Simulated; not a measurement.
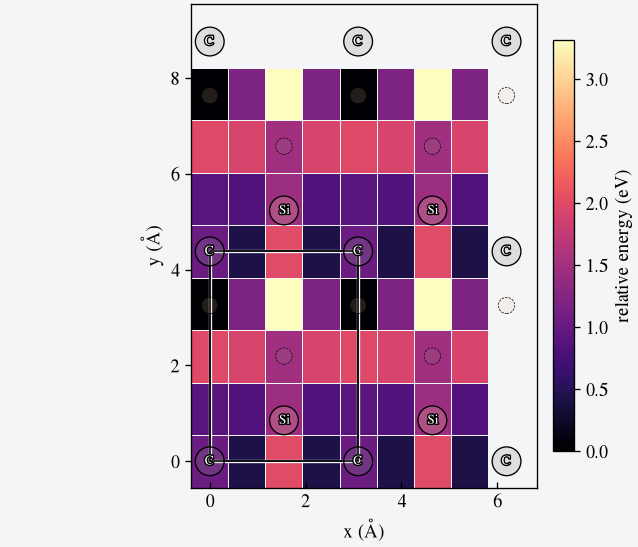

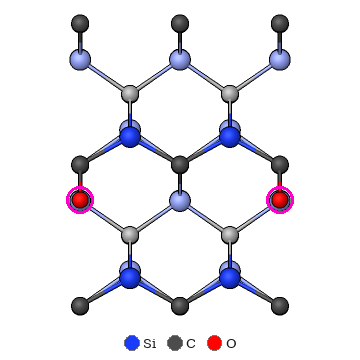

Energy landscape of O on a SiC(110) slab cut from the F-43m phase, its upper half relaxed before the scan (32 atoms of substrate and one adsorbate in a 2 × 2 cell). O is moved over the surface cell; relaxed at each place: the height of the adsorbate's atoms; substrate rigid; the origin of the map has the adsorbate above C29. Places are given modulo a cell vector. The map is drawn in real space over the plane of the surface. The grid has 4 × 4 points; 12 points were computed and 4 follow by symmetry. Places are given in fractions of the 1 × 1 surface cell. All energies are given in eV relative to the lowest grid point. Energies and slopes of some neighbouring points disagree (a jump in structure or state, or too coarse a mesh). The magnetic moment jumps between some neighbouring points. Level of theory: DFT PBE, scalar-relativistic, plane waves, PAW. Settings: cutoff 420 eV, k-mesh 5×3×1, gaussian smearing 0.05 eV, spin-polarised.

In the figure: one coloured cell a grid point, labelled circles for the atoms of the top layer and small ones for the second layer, the outline of one cell of the 2 × 2 shown. The second picture is the structure at the lowest point; rings mark the moved atoms.

Where are the lowest and the highest points?

The lowest grid point is at (0/4, 3/4) of the cell vectors [nearest 1 C at 1.36 Å]. The highest grid point, (2/4, 3/4) of the cell vectors [nearest 2 C at 2.10 Å], lies 3.31 eV above the lowest. At the lowest point the adsorbate has 1 C at 1.36 Å as nearest neighbours, at the highest 2 C at 2.10 Å. Its relaxed height above the top atom is 0.81 Å at the lowest and 0.90 Å at the highest point.

Grid values (eV):

| second ↓, first → | 0/4 | 1/4 | 2/4 | 3/4 |
| --- | --- | --- | --- | --- |
| 3/4 | 0.00 | 1.19 | 3.31 | 1.19 |
| 2/4 | 1.99 | 1.93 | 1.48 | 1.93 |
| 1/4 | 0.90 | 0.83 | 1.45 | 0.83 |
| 0/4 | 1.04 | 0.42 | 2.01 | 0.42 |

The input of one point:

```yaml
crystal:
  lattice:
    - [6.1934779671, 0.0, 0.0]
    - [0.0, 8.7589005393, 0.0]
    - [0.0, 0.0, 20.1332068001]
  atoms:
    - { symbol: Si, position: [0.25, 0.25, 0.1986767453] }
    - { symbol: Si, position: [0.25, 0.75, 0.1986767453] }
    - { symbol: Si, position: [0.75, 0.25, 0.1986767453] }
    - { symbol: Si, position: [0.75, 0.75, 0.1986767453] }
    - { symbol: C, position: [0.0, 0.125, 0.1986767453] }
    - { symbol: C, position: [0.0, 0.625, 0.1986767453] }
    - { symbol: C, position: [0.5, 0.125, 0.1986767453] }
    - { symbol: C, position: [0.5, 0.625, 0.1986767453] }
    - { symbol: Si, position: [0.0, 0.0, 0.2755829981] }
    - { symbol: Si, position: [0.0, 0.5, 0.2755829981] }
    - { symbol: Si, position: [0.5, 0.0, 0.2755829981] }
    - { symbol: Si, position: [0.5, 0.5, 0.2755829981] }
    - { symbol: C, position: [0.25, 0.375, 0.2755829981] }
    - { symbol: C, position: [0.25, 0.875, 0.2755829981] }
    - { symbol: C, position: [0.75, 0.375, 0.2755829981] }
    - { symbol: C, position: [0.75, 0.875, 0.2755829981] }
    - { symbol: Si, position: [0.25, 0.2485700002, 0.3554907351] }
    - { symbol: Si, position: [0.25, 0.7485700002, 0.3554907351] }
    - { symbol: Si, position: [0.75, 0.2485700002, 0.3554907351] }
    - { symbol: Si, position: [0.75, 0.7485700002, 0.3554907351] }
    - { symbol: C, position: [0.0, 0.1279711919, 0.3541649032] }
    - { symbol: C, position: [0.0, 0.6279711919, 0.3541649032] }
    - { symbol: C, position: [0.5, 0.1279711919, 0.3541649032] }
    - { symbol: C, position: [0.5, 0.6279711919, 0.3541649032] }
    - { symbol: Si, position: [0.0, 0.9749451828, 0.4168952496] }
    - { symbol: Si, position: [0.0, 0.4749451828, 0.4168952496] }
    - { symbol: Si, position: [0.5, 0.9749451828, 0.4168952496] }
    - { symbol: Si, position: [0.5, 0.4749451828, 0.4168952496] }
    - { symbol: C, position: [0.25, 0.3773689688, 0.4288043572] }
    - { symbol: C, position: [0.25, 0.8773689688, 0.4288043572] }
    - { symbol: C, position: [0.75, 0.3773689688, 0.4288043572] }
    - { symbol: C, position: [0.75, 0.8773689688, 0.4288043572] }
    - { symbol: O, position: [0.25, 0.7523689688, 0.473885453], spin: 2.0 }
basis:
  ecutwfc: 420
kpoints:
  mp_grid: { grid: [5, 3, 1] }
hamiltonian:
  xc: pbe
  pseudopotentials: { kind: paw, paw: { folder: soft_1 } }
scf:
  occupations: { method: gaussian, width: 0.05 }
output:
  forces: true
  eigenvalues: true
  populations: true
magnetization:
  spin_polarized: true
relax:
  adjacent_minimum: "off"
  f_tol: 0.025
  max_steps: 16
  constraints:
    - { sites: [0, 1, 2, 3, 4, 5, 6, 7, 8, 9, 10, 11, 12, 13, 14, 15, 16, 17, 18, 19, 20, 21, 22, 23, 24, 25, 26, 27, 28, 29, 30, 31] }
    - { sites: [32], fix: xy }
efield:
  axis: 3
  dipole_correction: true
  ramp_width: 0.04
```

The whole map (12 points run) took 84 min on 4 threads of Arm Neoverse V2 (shared host).
